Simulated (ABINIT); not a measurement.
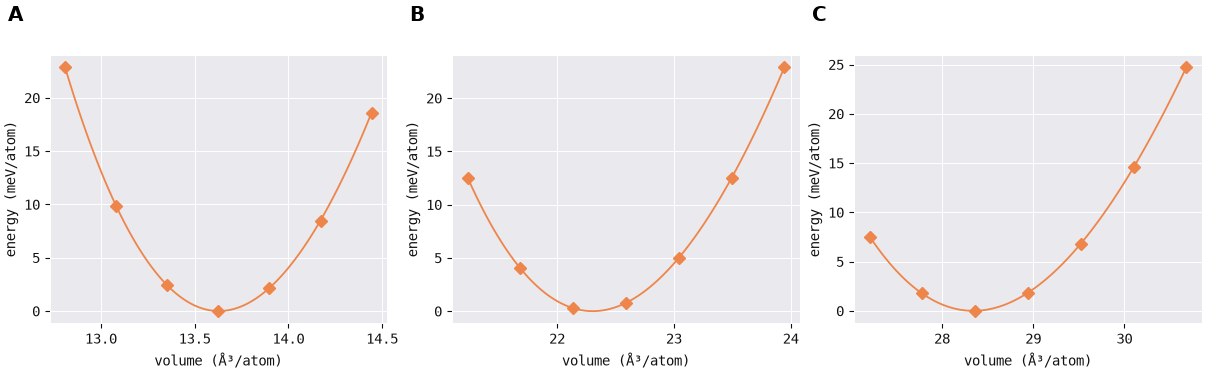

Each panel shows the energy against volume for one of these solids: BAs, F-43m (No. 216); CdSe, F-43m (No. 216); GaAs, F-43m (No. 216).

Calculation (ABINIT 10.8.3): plane-wave DFT, no spin polarisation; energies at scaled volumes of the given cell, shape and fractions fixed, counted from the fit's minimum, third-order Birch-Murnaghan fit. Level: PBE with D2.

Q: Which panel belongs to which solid?

A: A is BAs (energy from −0.01 meV/atom to 22.85 meV/atom, V0 13.63 Å³/atom, B0 134 GPa); B is GaAs (energy from 0.27 meV/atom to 22.88 meV/atom, V0 22.3 Å³/atom, B0 70.5 GPa); C is CdSe (energy from −0.03 meV/atom to 24.71 meV/atom, V0 28.34 Å³/atom, B0 48.6 GPa).

For BAs, limits of the calculation: pressures at fixed basis lie under the slope of the energies.

For CdSe, limits of the calculation: pressures at fixed basis lie under the slope of the energies; the cutoff is too low for a sound stress, which is left out.

For GaAs, limits of the calculation: pressures at fixed basis lie under the slope of the energies.

Timing: 3 timed runs behind this (PBE+D2 equation of state; inputs of 2 atoms) took 55 s to 3.4 min of wall time each, on one thread of Arm Neoverse V2 or Intel Xeon Platinum 8259CL (Skylake/Cascade Lake). Launch command: `abinit run.abi > log 2>&1`. The hosts were shared, so the times are rough.
